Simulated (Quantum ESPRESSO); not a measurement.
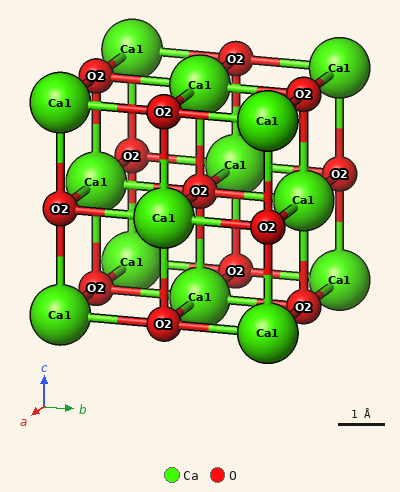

**Figure 1.** The structure (ball-and-stick view of the cell 4 times as large as that of the calculation, set on its symmetry axes, seen slightly off an axis; atoms are numbered from 1 in the order of the input). Near neighbours in the crystal (not all of them lie inside the picture): Ca has 6 O at 2.40 Å; O has 6 Ca at 2.40 Å.

Projected density-of-states run of CaO (part 1 of 3)

The run: projected density-of-states run of CaO (2 atoms in the cell). Method and program: Kohn-Sham DFT of a periodic cell, vdW-DF2, JTH 2.0 PBE, spin-polarised (Quantum ESPRESSO 7.5).

The structure derives from a Materials Project entry.

## Input
```
&CONTROL
  calculation = 'scf'
  prefix = 'pwscf'
  outdir = './tmp'
  pseudo_dir = './pseudo'
  tprnfor = .true.
  tstress = .true.
  disk_io = 'low'
/
&SYSTEM
  ibrav = 0
  nat = 2
  ntyp = 2
  ecutwfc = 36
  ecutrho = 216
  nbnd = 17
  input_dft = 'vdw-df2'
  occupations = 'smearing'
  smearing = 'mp'
  degauss = 0.01469973
  nspin = 2
  starting_magnetization(1) = 0.05
  starting_magnetization(2) = 0
/
&ELECTRONS
  conv_thr = 4d-10
  electron_maxstep = 120
  mixing_beta = 0.3
/
ATOMIC_SPECIES
Ca    40.0780 Ca.GGA_PBE-JTH.UPF
O     15.9990 O.GGA_PBE-JTH.UPF
CELL_PARAMETERS angstrom
   0.0000000000    2.4035556960    2.4035556960
   2.4035556960    0.0000000000    2.4035556960
   2.4035556960    2.4035556960    0.0000000000
ATOMIC_POSITIONS crystal
Ca     0.0000000000    0.0000000000    0.0000000000
O      0.5000000000    0.5000000000    0.5000000000
K_POINTS automatic
10 10 10 0 0 0
```

## File nscf.in
```
&CONTROL
  calculation = 'nscf'
  prefix = 'pwscf'
  outdir = './tmp'
  pseudo_dir = './pseudo'
  disk_io = 'low'
/
&SYSTEM
  ibrav = 0
  nat = 2
  ntyp = 2
  ecutwfc = 36
  ecutrho = 216
  nbnd = 17
  input_dft = 'vdw-df2'
  occupations = 'tetrahedra_opt'
  nspin = 2
  starting_magnetization(1) = 0.05
  starting_magnetization(2) = 0
/
&ELECTRONS
  conv_thr = 1d-08
  electron_maxstep = 120
  mixing_beta = 0.3
/
ATOMIC_SPECIES
Ca    40.0780 Ca.GGA_PBE-JTH.UPF
O     15.9990 O.GGA_PBE-JTH.UPF
CELL_PARAMETERS angstrom
   0.0000000000    2.4035556960    2.4035556960
   2.4035556960    0.0000000000    2.4035556960
   2.4035556960    2.4035556960    0.0000000000
ATOMIC_POSITIONS crystal
Ca     0.0000000000    0.0000000000    0.0000000000
O      0.5000000000    0.5000000000    0.5000000000
K_POINTS automatic
15 15 15 0 0 0
```

## File projwfc.in
```
&PROJWFC
  prefix = 'pwscf'
  outdir = './tmp'
  filpdos = 'p'
  Emin = -4
  Emax = 21
  DeltaE = 0.05
/
```

Run on 1 thread of Arm Neoverse V1, 24 GiB of memory available, shared host.

Command:
```bash
OMP_NUM_THREADS=1 pw.x -in pw.in > pw.out
OMP_NUM_THREADS=1 pw.x -in nscf.in > nscf.out
OMP_NUM_THREADS=1 projwfc.x -in projwfc.in > projwfc.out
```

## Output
```
This program is part of the open-source Quantum ESPRESSO suite
     for quantum simulation of materials; please cite
         "P. Giannozzi et al., J. Phys.:Condens. Matter 21 395502 (2009);
         "P. Giannozzi et al., J. Phys.:Condens. Matter 29 465901 (2017);
         "P. Giannozzi et al., J. Chem. Phys. 152 154105 (2020);
          URL
     in publications or presentations arising from this work. More details at

     file Ca.GGA_PBE-JTH.UPF: wavefunction(s)  4S 3P 0P 3D 0D renormalized
     file O.GGA_PBE-JTH.UPF: wavefunction(s)  0S 2P 0P renormalized

     IMPORTANT: XC functional enforced from input :
     Exchange-correlation= VDW-DF2
                           (   1   4  13   0   2   0   0)
     Any further DFT definition will be discarded
     Please, verify this is what you really want

     Message from routine setup:
     using ibrav=0 with symmetry is DISCOURAGED, use correct ibrav instead

     G-vector sticks info
     --------------------
     sticks:   dense  smooth     PW     G-vecs:    dense   smooth      PW
     Sum         613     421    139                 9985     5577    1037

     Using Slab Decomposition

     bravais-lattice index     =            0
     lattice parameter (alat)  =       6.4234  a.u.
     unit-cell volume          =     187.4084 (a.u.)^3
     number of atoms/cell      =            2
     number of atomic types    =            2
     number of electrons       =        16.00
     number of Kohn-Sham states=           17
     kinetic-energy cutoff     =      36.0000  Ry
     charge density cutoff     =     216.0000  Ry
     scf convergence threshold =      4.0E-10
     mixing beta               =       0.3000
     number of iterations used =            8  plain     mixing
     Exchange-correlation= VDW-DF2
                           (   1   4  13   0   2   0   0)

     celldm(1)=   6.423446  celldm(2)=   0.000000  celldm(3)=   0.000000
     celldm(4)=   0.000000  celldm(5)=   0.000000  celldm(6)=   0.000000

     crystal axes: (cart. coord. in units of alat)
               a(1) = (   0.000000   0.707107   0.707107 )
               a(2) = (   0.707107   0.000000   0.707107 )
               a(3) = (   0.707107   0.707107   0.000000 )

     reciprocal axes: (cart. coord. in units 2 pi/alat)
               b(1) = ( -0.707107  0.707107  0.707107 )
               b(2) = (  0.707107 -0.707107  0.707107 )
               b(3) = (  0.707107  0.707107 -0.707107 )

     PseudoPot. # 1 for Ca read from file:
     Ca.GGA_PBE-JTH.UPF
     Pseudo is Projector augmented-wave + core cor, Zval = 10.0
     Generated using ATOMPAW code
     Shape of augmentation charge: SINC**2
     Using radial grid of 1017 points,  6 beta functions with:
                l(1) =   0
                l(2) =   0
                l(3) =   1
                l(4) =   1
                l(5) =   2
                l(6) =   2
     Q(r) pseudized with 0 coefficients

     PseudoPot. # 2 for O  read from file:
     O.GGA_PBE-JTH.UPF
     Pseudo is Projector augmented-wave + core cor, Zval =  6.0
     Generated using ATOMPAW code
     Shape of augmentation charge: SINC**2
     Using radial grid of  943 points,  4 beta functions with:
                l(1) =   0
                l(2) =   0
                l(3) =   1
                l(4) =   1
     Q(r) pseudized with 0 coefficients

     atomic species   valence    mass     pseudopotential
     Ca               10.00    40.07800     Ca( 1.00)
     O                 6.00    15.99900     O ( 1.00)

     Starting magnetic structure
     atomic species   magnetization
     Ca              0.050
     O               0.000

     48 Sym. Ops., with inversion, found

   Cartesian axes

     site n.     atom                  positions (alat units)
         1        Ca     tau(   1) = (   0.0000000   0.0000000   0.0000000  )
         2        O      tau(   2) = (   0.7071068   0.7071068   0.7071068  )

     number of k points=    47  Methfessel-Paxton smearing, width (Ry)=  0.0147
                       cart. coord. in units 2pi/alat
        k(    1) = (   0.0000000   0.0000000   0.0000000), wk =   0.0010000
        k(    2) = (   0.0707107   0.0707107  -0.0707107), wk =   0.0080000
        k(    3) = (   0.1414214   0.1414214  -0.1414214), wk =   0.0080000
        k(    4) = (   0.2121320   0.2121320  -0.2121320), wk =   0.0080000
        k(    5) = (   0.2828427   0.2828427  -0.2828427), wk =   0.0080000
        k(    6) = (  -0.3535534  -0.3535534   0.3535534), wk =   0.0040000
        k(    7) = (   0.1414214  -0.0000000   0.0000000), wk =   0.0060000
        k(    8) = (   0.2121320   0.0707107  -0.0707107), wk =   0.0240000
        k(    9) = (   0.2828427   0.1414214  -0.1414214), wk =   0.0240000
        k(   10) = (   0.3535534   0.2121320  -0.2121320), wk =   0.0240000
        k(   11) = (  -0.2828427  -0.4242641   0.4242641), wk =   0.0240000
        k(   12) = (  -0.2121320  -0.3535534   0.3535534), wk =   0.0240000
        k(   13) = (  -0.1414214  -0.2828427   0.2828427), wk =   0.0240000
        k(   14) = (  -0.0707107  -0.2121320   0.2121320), wk =   0.0240000
        k(   15) = (   0.0000000  -0.1414214   0.1414214), wk =   0.0120000
        k(   16) = (   0.2828427  -0.0000000   0.0000000), wk =   0.0060000
        k(   17) = (   0.3535534   0.0707107  -0.0707107), wk =   0.0240000
        k(   18) = (   0.4242641   0.1414214  -0.1414214), wk =   0.0240000
        k(   19) = (  -0.2121320  -0.4949747   0.4949747), wk =   0.0240000
        k(   20) = (  -0.1414214  -0.4242641   0.4242641), wk =   0.0240000
        k(   21) = (  -0.0707107  -0.3535534   0.3535534), wk =   0.0240000
        k(   22) = (   0.0000000  -0.2828427   0.2828427), wk =   0.0120000
        k(   23) = (   0.4242641   0.0000000  -0.0000000), wk =   0.0060000
        k(   24) = (   0.4949747   0.0707107  -0.0707107), wk =   0.0240000
        k(   25) = (  -0.1414214  -0.5656854   0.5656854), wk =   0.0240000
        k(   26) = (  -0.0707107  -0.4949747   0.4949747), wk =   0.0240000
        k(   27) = (  -0.0000000  -0.4242641   0.4242641), wk =   0.0120000
        k(   28) = (   0.5656854  -0.0000000   0.0000000), wk =   0.0060000
        k(   29) = (  -0.0707107  -0.6363961   0.6363961), wk =   0.0240000
        k(   30) = (   0.0000000  -0.5656854   0.5656854), wk =   0.0120000
        k(   31) = (  -0.7071068   0.0000000   0.0000000), wk =   0.0030000
        k(   32) = (   0.2828427   0.1414214   0.0000000), wk =   0.0240000
        k(   33) = (   0.3535534   0.2121320  -0.0707107), wk =   0.0480000
        k(   34) = (  -0.2828427  -0.4242641   0.5656854), wk =   0.0480000
        k(   35) = (  -0.2121320  -0.3535534   0.4949747), wk =   0.0240000
        k(   36) = (   0.4242641   0.1414214  -0.0000000), wk =   0.0240000
        k(   37) = (  -0.2121320  -0.4949747   0.6363961), wk =   0.0480000
        k(   38) = (  -0.1414214  -0.4242641   0.5656854), wk =   0.0480000
        k(   39) = (  -0.0707107  -0.3535534   0.4949747), wk =   0.0480000
        k(   40) = (   0.0000000  -0.2828427   0.4242641), wk =   0.0240000
        k(   41) = (  -0.1414214  -0.5656854   0.7071068), wk =   0.0240000
        k(   42) = (  -0.0707107  -0.4949747   0.6363961), wk =   0.0480000
        k(   43) = (   0.0000000  -0.4242641   0.5656854), wk =   0.0240000
        k(   44) = (  -0.7071068   0.1414214   0.0000000), wk =   0.0120000
        k(   45) = (  -0.1414214  -0.4242641   0.7071068), wk =   0.0240000
        k(   46) = (  -0.0707107  -0.3535534   0.6363961), wk =   0.0240000
        k(   47) = (  -0.7071068   0.2828427   0.0000000), wk =   0.0120000

     Dense  grid:     9985 G-vectors     FFT dimensions: (  32,  32,  32)

     Smooth grid:     5577 G-vectors     FFT dimensions: (  25,  25,  25)

     Generating pointlists ...
     new r_m :   0.2917 (alat units)  1.8736 (a.u.) for type    1
     new r_m :   0.2917 (alat units)  1.8736 (a.u.) for type    2

     Initial potential from superposition of free atoms

     starting charge      15.9951, renormalised to      16.0000

     %%%%%%%%%%%%%%%%%%%%%%%%%%%%%%%%%%%%%%%%%%%%%%%%%%%%%%%%%%%%%%%%%%%%%%%%
     %                                                                      %
     % You are using vdW-DF, which was implemented by the Thonhauser group. %
     % Please cite the following two papers that made this development      %
     % possible and the two reviews that describe the various versions:     %
     %                                                                      %
     %   T. Thonhauser et al., PRL 115, 136402 (2015).                      %
     %   T. Thonhauser et al., PRB 76, 125112 (2007).                       %
     %   K. Berland et al., Rep. Prog. Phys. 78, 066501 (2015).             %
     %   D.C. Langreth et al., J. Phys.: Condens. Matter 21, 084203 (2009). %
     %                                                                      %
     % If you are calculating stress with vdW-DF, please also cite:         %
     %                                                                      %
     %   R. Sabatini et al., J. Phys.: Condens. Matter 24, 424209 (2012).   %
     %   C.M. Frostenson et al., Electr. Struct. 4, 014001 (2022).          %
     %                                                                      %
     %%%%%%%%%%%%%%%%%%%%%%%%%%%%%%%%%%%%%%%%%%%%%%%%%%%%%%%%%%%%%%%%%%%%%%%%

     %%%%%%%%%%%%%%%%%%%%%%%%%%%%%%%%%%%%%%%%%%%%%%%%%%%%%%%%%%%%%%%%%%%%%%%%
     %                                                                      %
     %  vdW-DF NEWS:                                                        %
     %                                                                      %
     %  * vdW-DF3 is now available. DOI: 10.1021/acs.jctc.0c00471           %
     %    use with input_dft = 'vdW-DF3-opt1' or 'vdW-DF3-opt2'             %
     %                                                                      %
     %  * Unscreened and range-separated hybrid vdW-DF-cx functionals       %
     %    DOI: 10.1063/1.4986522 and 10.1088/1361-648X/ac2ad2               %
     %    use with input_dft = 'vdW-DF-cx0'    and 'vdW-DF-ahcx'            %
     %  * Unscreened and range-separated hybrid vdW-DF2-b86r functionals    %
     %    DOI: 10.1063/1.4986522 and DOI: 10.1103/PhysRevX.12.041003        %
     %    use with input_dft = 'vdW-DF2-br0' and 'vdW-DF2-ahbr'             %
     %                                                                      %
     %%%%%%%%%%%%%%%%%%%%%%%%%%%%%%%%%%%%%%%%%%%%%%%%%%%%%%%%%%%%%%%%%%%%%%%%

     Starting wfcs are   26 randomized atomic wfcs

     Self-consistent Calculation

     iteration #  1     ecut=    36.00 Ry     beta= 0.30
     Davidson diagonalization with overlap
     ethr =  1.00E-02,  avg # of iterations =  5.6

     total energy              =    -179.13543842 Ry
     estimated scf accuracy    <       0.65781632 Ry

     total magnetization       =    -0.00 Bohr mag/cell
     absolute magnetization    =     0.02 Bohr mag/cell

     iteration #  2     ecut=    36.00 Ry     beta= 0.30
     Davidson diagonalization with overlap
     ethr =  4.11E-03,  avg # of iterations =  1.9

     total energy              =    -179.25792924 Ry
     estimated scf accuracy    <       0.02072103 Ry

     total magnetization       =    -0.00 Bohr mag/cell
     absolute magnetization    =     0.02 Bohr mag/cell

     iteration #  3     ecut=    36.00 Ry     beta= 0.30
     Davidson diagonalization with overlap
     ethr =  1.30E-04,  avg # of iterations =  3.3

     total energy              =    -179.25890582 Ry
     estimated scf accuracy    <       0.00930512 Ry

     total magnetization       =     0.00 Bohr mag/cell
     absolute magnetization    =     0.02 Bohr mag/cell

     iteration #  4     ecut=    36.00 Ry     beta= 0.30
     Davidson diagonalization with overlap
     ethr =  5.82E-05,  avg # of iterations =  2.4

     total energy              =    -179.25959350 Ry
     estimated scf accuracy    <       0.00013454 Ry

     total magnetization       =    -0.00 Bohr mag/cell
     absolute magnetization    =     0.00 Bohr mag/cell

     iteration #  5     ecut=    36.00 Ry     beta= 0.30
     Davidson diagonalization with overlap
     ethr =  8.41E-07,  avg # of iterations =  3.1

     total energy              =    -179.25963522 Ry
     estimated scf accuracy    <       0.00003534 Ry

     total magnetization       =     0.00 Bohr mag/cell
     absolute magnetization    =     0.00 Bohr mag/cell

     iteration #  6     ecut=    36.00 Ry     beta= 0.30
     Davidson diagonalization with overlap
     ethr =  2.21E-07,  avg # of iterations =  2.0

     total energy              =    -179.25964233 Ry
     estimated scf accuracy    <       0.00000732 Ry

     total magnetization       =     0.00 Bohr mag/cell
     absolute magnetization    =     0.00 Bohr mag/cell

     iteration #  7     ecut=    36.00 Ry     beta= 0.30
     Davidson diagonalization with overlap
     ethr =  4.57E-08,  avg # of iterations =  1.7

     total energy              =    -179.25964440 Ry
     estimated scf accuracy    <       0.00000204 Ry

     total magnetization       =    -0.00 Bohr mag/cell
     absolute magnetization    =     0.00 Bohr mag/cell

     iteration #  8     ecut=    36.00 Ry     beta= 0.30
     Davidson diagonalization with overlap
     ethr =  1.27E-08,  avg # of iterations =  2.0

     total energy              =    -179.25964488 Ry
     estimated scf accuracy    <       0.00000003 Ry

     total magnetization       =    -0.00 Bohr mag/cell
     absolute magnetization    =     0.00 Bohr mag/cell

     iteration #  9     ecut=    36.00 Ry     beta= 0.30
     Davidson diagonalization with overlap
     ethr =  2.16E-10,  avg # of iterations =  2.0

     total energy              =    -179.25964488 Ry
     estimated scf accuracy    <       0.00000009 Ry

     total magnetization       =    -0.00 Bohr mag/cell
     absolute magnetization    =     0.00 Bohr mag/cell

     iteration # 10     ecut=    36.00 Ry     beta= 0.30
     Davidson diagonalization with overlap
     ethr =  2.16E-10,  avg # of iterations =  2.0

     total energy              =    -179.25964491 Ry
     estimated scf accuracy    <       0.00000004 Ry

     total magnetization       =    -0.00 Bohr mag/cell
     absolute magnetization    =     0.00 Bohr mag/cell

     iteration # 11     ecut=    36.00 Ry     beta= 0.30
     Davidson diagonalization with overlap
     ethr =  2.16E-10,  avg # of iterations =  1.1

     Magnetic moment per site  (integrated on atomic sphere of radius R)
     atom   1 (R=0.292)  charge=  7.7464  magn= -0.0000
     atom   2 (R=0.292)  charge=  6.2942  magn=  0.0000

     End of self-consistent calculation

 ------ SPIN UP ------------

          k = 0.0000 0.0000 0.0000 (   701 PWs)   bands (ev):

   -30.2496 -10.9920 -10.9920 -10.9920  -7.8186   7.6194   7.6194   7.6194
    12.5929  13.7610  13.7610  13.7610  15.2757  15.2757  23.1867  30.1223
    30.1223

          k = 0.0707 0.0707-0.0707 (   685 PWs)   bands (ev):

   -30.2403 -11.1192 -10.9968 -10.9968  -7.6844   7.2786   7.4851   7.4851
    13.0357  13.7489  13.9267  13.9267  15.5099  15.5099  23.5434  29.3962
    29.7178

          k = 0.1414 0.1414-0.1414 (   667 PWs)   bands (ev):

   -30.2156 -11.4139 -11.0095 -11.0095  -7.3707   6.5384   7.1608   7.1608
    13.7670  14.1111  14.3838  14.3838  16.1156  16.1156  23.9755  28.4227
    28.4228

          k = 0.2121 0.2121-0.2121 (   682 PWs)   bands (ev):

   -30.1851 -11.7281 -11.0262 -11.0262  -7.0325   5.7888   6.8030   6.8030
    14.0335  15.0080  15.0080  15.2645  16.8813  16.8813  23.2949  26.7009
    26.7009

          k = 0.2828 0.2828-0.2828 (   679 PWs)   bands (ev):

   -30.1602 -11.9542 -11.0391 -11.0391  -6.7847   5.2597   6.5423   6.5423
    14.4275  15.5769  15.5769  16.1483  17.5703  17.5703  22.2535  25.2434
    25.2434

          k =-0.3536-0.3536 0.3536 (   700 PWs)   bands (ev):

   -30.1508 -12.0361 -11.0446 -11.0446  -6.6947   5.0693   6.4470   6.4470
    14.6450  15.8108  15.8108  16.4535  17.8723  17.8723  21.8234  24.6459
    24.6459

          k = 0.1414-0.0000 0.0000 (   685 PWs)   bands (ev):

   -30.2372 -11.1256 -11.0127 -11.0127  -7.6536   7.0529   7.5411   7.5411
    13.1009  13.4424  14.1242  14.1242  15.3714  15.8074  23.6847  29.1339
    29.1339

          k = 0.2121 0.0707-0.0707 (   679 PWs)   bands (ev):

   -30.2178 -11.3360 -11.0347 -11.0224  -7.4348   6.5227   7.2938   7.3595
    13.2867  13.8062  14.5231  14.5875  15.6846  16.4416  24.1888  27.9499
    28.0895

          k = 0.2828 0.1414-0.1414 (   681 PWs)   bands (ev):

   -30.1893 -11.6199 -11.0544 -11.0375  -7.1468   5.9556   6.8865   7.0404
    13.4509  14.8144  15.0649  15.1895  16.3365  17.1731  23.7824  26.6940
    26.7932

          k = 0.3536 0.2121-0.2121 (   691 PWs)   bands (ev):

   -30.1626 -11.8573 -11.0642 -11.0615  -6.9020   5.4841   6.5723   6.7260
    13.9152  15.2518  15.7109  16.0735  17.1197  17.8156  22.5692  25.4099
    25.5331

          k =-0.2828-0.4243 0.4243 (   685 PWs)   bands (ev):

   -30.1480 -11.9786 -11.0842 -11.0604  -6.7719   5.2297   6.4584   6.5210
    14.4791  15.2652  15.8995  16.7148  17.7243  18.2188  21.7832  24.5094
    24.8129

          k =-0.2121-0.3536 0.3536 (   680 PWs)   bands (ev):

   -30.1511 -11.9550 -11.0969 -11.0445  -6.7901   5.2680   6.4805   6.5535
    14.4847  15.2990  15.6384  16.5473  17.8221  18.0307  21.9490  24.3663
    25.3148

          k =-0.1414-0.2828 0.2828 (   678 PWs)   bands (ev):

   -30.1708 -11.7937 -11.0933 -11.0225  -6.9537   5.6008   6.6149   6.8206
    14.0156  15.0684  15.2291  15.8090  17.2300  17.4230  22.9522  25.0974
    26.7618

          k =-0.0707-0.2121 0.2121 (   675 PWs)   bands (ev):

   -30.1994 -11.5380 -11.0718 -11.0028  -7.2206   6.1560   6.8905   7.1726
    13.6857  14.4660  14.5024  15.0794  16.3466  16.7515  24.0092  26.2589
    28.6750
```

The Quantum ESPRESSO run behind this (2 atoms in its input) needed 3.9 min of wall time on one thread of Arm Neoverse V1. The machine was shared with other jobs.
